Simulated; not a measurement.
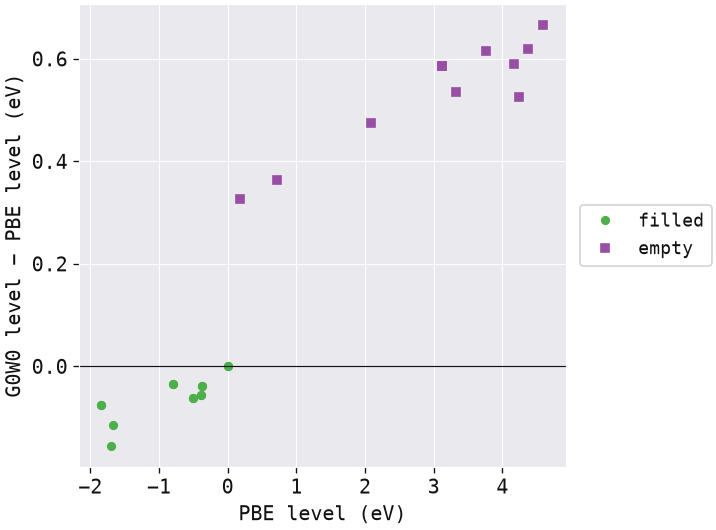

Change of each level from PBE to G0W0 against its PBE energy, both sets counted from their own valence top.

System: rocksalt YN, space group Fm-3m, 2 atoms in the primitive cell, relaxed with r2SCAN; cubic a = 4.896 Å. Starting point: PBE, built-in PAW set, no spin polarisation, no spin-orbit coupling, 6×6×6 k mesh, 420 eV cutoff, fixed occupations. Many-body step: G0W0 with empty bands 87, screening cutoff 120 eV and frequency treatment contour deformation.

By how much does the gap open?

Answer. Over the k points that were corrected, the smallest gap goes from 0.18 eV in PBE (Γ to X) to 0.51 eV in G0W0 (Γ to X), a change of +0.33 eV.

What are the quasiparticle weights at the band edges?

Answer. The quasiparticle weight (renormalisation factor) lies between 0.67 and 0.75 for the top filled and first empty levels.

Is the correction a rigid shift of the empty levels?

Answer. Counted from the valence top, the lowest empty level moves by +0.33 eV at X, +0.36 eV at (0.00, 0.33, 0.33) and +0.59 eV at Γ; over the 7 points that were corrected the shifts run from +0.33 to +0.59 eV: a spread of 0.26 eV on a mean of 0.49 eV, so one scissor shift doesn't describe this level. Only two empty levels a point were corrected, so a higher one could drop under them. The top filled level also moves against the valence top, by −0.11 eV at (0.17, 0.33, −0.33).

| k point | PBE direct gap (eV) | G0W0 direct gap (eV) |
| --- | --- | --- |
| X | 0.58 | 0.96 |
| (0.00, 0.33, 0.33) | 1.21 | 1.64 |
| Γ | 3.12 | 3.71 |

The GW screening of so narrow a gap isn't settled on this k mesh. The k mesh is thin for GW. Bands, cutoffs and mesh are finite, so these values aren't at the basis limit.

The run behind this (2 atoms in its input) needed 7 s of wall time on 2 threads (processor not recorded). The command was `dft run input.yaml --threads 2 --pin off --max-ram 2211MiB --backend cpu --events-out ev --progress --plain --runs-dir out`. The program was a development build.
